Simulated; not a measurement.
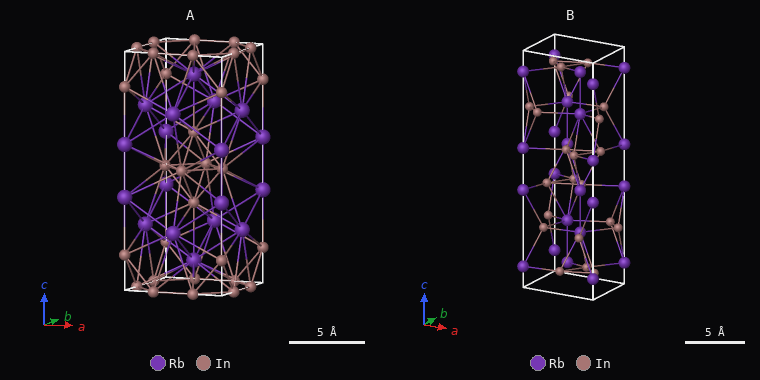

Two structures of Rb2In3, each relaxed to rest (conventional cells in solid outline, small ones repeated, not to one scale). Method: DFT PBE, scalar-relativistic, plane waves, PAW, without spin polarisation.

**Characterise the two forms.**

A: 20 atoms a cell on a body-centred tetragonal lattice, I4/mmm. B: 30 atoms a cell on a rhombohedral (trigonal R) lattice, R-3c.

**Which form lies lower?**

A is lower, by 338 meV/atom at this level of theory (energies at zero smearing). Volumes: A 39.9, B 47.2 Å³/atom.

One or both may be structure types tried for this composition rather than known phases.

Cost: of two timed runs behind this (PBE cell relaxation), the shorter took 3.3 min of wall time and the longer 9.7 min, on one thread of Arm Neoverse V2 or Intel Xeon Platinum 8581C (Emerald Rapids). Shared hosts; development build.
